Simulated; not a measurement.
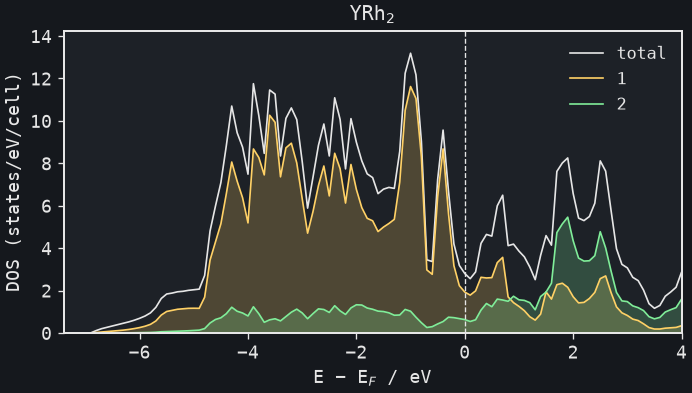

Density of states. Energies are counted from the Fermi level. The partial curves are projected on Löwdin-orthogonalised atomic shells.

Structure: YRh₂, space group Fd-3m (No. 227), 6 atoms in the cell.

Computed with an electronic-structure code: DFT PBEsol, scalar-relativistic, plane waves, PAW, no spin polarisation, 8×8×8 k mesh, 420 eV cutoff, Gaussian smearing of 0.1 eV.

> The numbered curves are projections. Which is which? The candidates: Rh 4d, Y 4d.

1 is Rh 4d; 2 is Y 4d.

> Metal or insulator, and how many states lie at the Fermi level?

It is a metal. The density of states at the Fermi level isn't well fixed here: it changes fast, and within 0.3 eV it runs from 2.6 to 6.7 per eV and cell.

The PBEsol single point behind this (6 atoms in its input) needed 29 s of wall time on one thread of AMD EPYC 9R45 (Zen 5), with a peak memory of 0.58 GiB. The host was shared with other jobs. The program was a development build.
